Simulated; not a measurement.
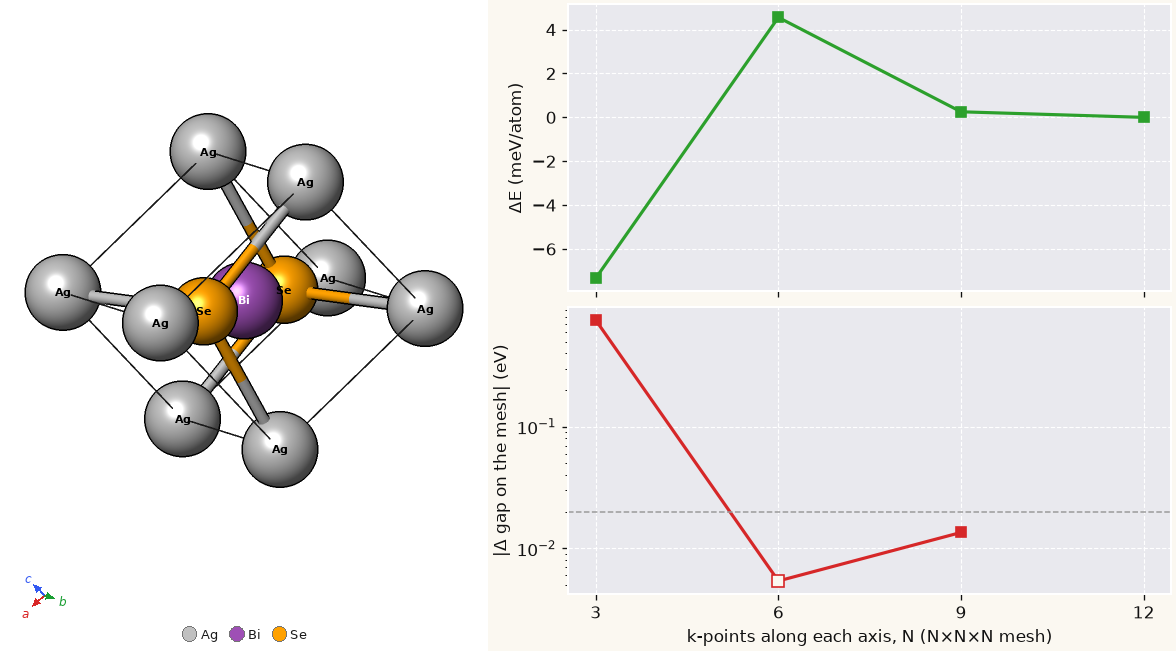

Beside the plot: the structure.

Scan of the k-point mesh.
The run: AgBiSe₂ (R-3m, 4 atoms in the cell), by DFT r2SCAN, scalar-relativistic, plane waves, PAW; cutoff 500 eV, Gaussian smearing of 0.02 eV.
ΔE is the free energy less its value at the densest setting, 12×12×12.
Dashed lines or grey bands mark the tolerance: 0.02 eV.
On logarithmic panels, open markers lie below the reference value and filled ones above.
The atoms sit off their equilibrium sites.

### What is enough for the free energy to 1 meV/atom?

The free energy is within 1 meV/atom of the densest setting's value from 9×9×9 on. It is off by −7.3 meV/atom at 3×3×3 and +4.6 meV/atom at 6×6×6. The energy doesn't approach its limit from one side: k-point sampling isn't variational. The system has a gap, so the error falls steeply with the mesh.

### How does the gap on the mesh behave (tolerance 0.02 eV)?

The gap on the mesh is within 0.02 eV of the densest setting's value from 6×6×6 on. It is off by 0.75 eV at 3×3×3.

Time and hardware: 4 timed runs behind this (r2SCAN single point; inputs of 4 atoms) took 2.4 to 31 s of wall time each, on 2 threads (processor not recorded). The program was a development build.
